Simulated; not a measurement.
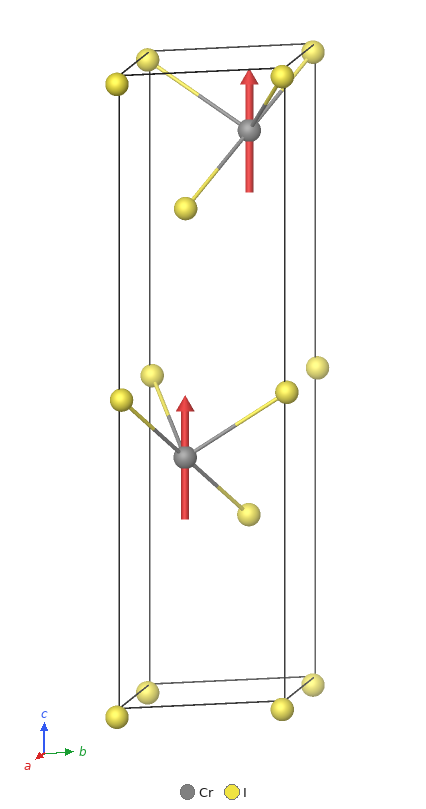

The image is a ball-and-stick drawing of a crystal, viewed slightly off an axis. The frame is the simulation cell; atoms at its boundary are shown with their periodic copies. Arrows are the site magnetic moments above 0.25 μB (those induced on non-metal atoms are left out); longer means larger, and red and blue are up and down (without spin-orbit coupling the axis itself is arbitrary).

This is the state reached for CrI$_{2}$. Theory: DFT PBE, scalar-relativistic, plane waves, PAW. Numerical settings: wavefunction cutoff 420 eV, the zone sampled with 8×8×2 points, Gaussian smearing of 0.05 eV, collinear spins.

### Read the magnetic state from the picture.

Ferromagnetic (within this cell). Site moments: 2 Cr +3.7 μB. The net spin moment of the whole cell is 8.0 μB, including what lies between the atoms and on sites without an arrow.

Its origin is a structure based on an entry of the Crystallography Open Database. It was relaxed at fixed volume with DFT PBE, scalar-relativistic, plane waves, PAW.

A run of the PBE fixed-volume relaxation behind this (6 atoms in its input) needed 2.2 min of wall time on 4 threads of Arm Neoverse V2, with a peak memory of 1.2 GiB. The host was shared, so the time is rough. The program was a development build.
